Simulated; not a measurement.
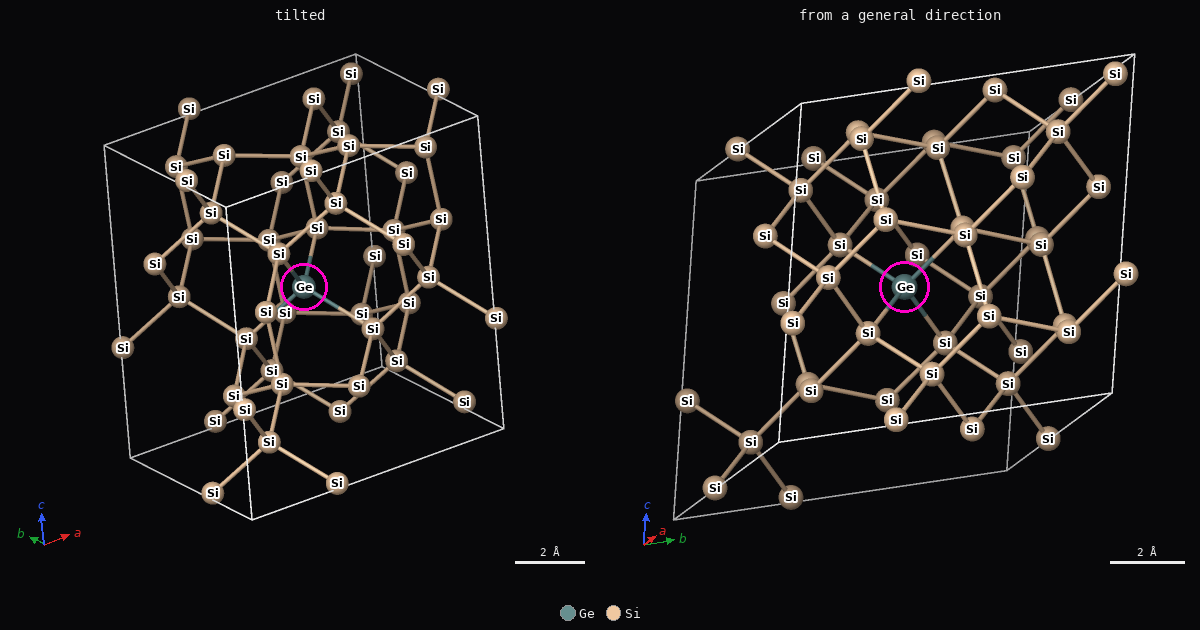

Drawn in the ball-and-stick manner and seen slightly off an axis and from a general direction. The box is the supercell; atoms on or close to its faces, edges and corners are drawn wherever they repeat. The host is Si, in a cell of 36 sites, and the cell carries a charge of +1. A ring marks the defect's site.

What defect is present?

Answer. Germanium on a silicon site (a substitutional impurity). It is bonded to four Si in a tetrahedral arrangement at about 2.4 Å.

Run with an electronic-structure code, DFT PBE, scalar-relativistic, plane waves, PAW and these settings: plane waves to 420 eV, a 2×2×2 grid in reciprocal space, Gaussian smearing of 0.02 eV, collinear spins.

Does the cell have a net magnetic moment?

Answer. No net moment in this solution; with an odd number of electrons that comes from partly filled bands.

The atoms were relaxed in the host's cell with DFT PBE, scalar-relativistic, plane waves, PAW.

The PBE relaxation behind this (36 atoms in its input) took 3.5 min of wall time on 4 threads of AMD EPYC 7R43 (Zen 3), with a peak memory of 2.1 GiB. The machine was shared, so the time is rough. The program was a development build.
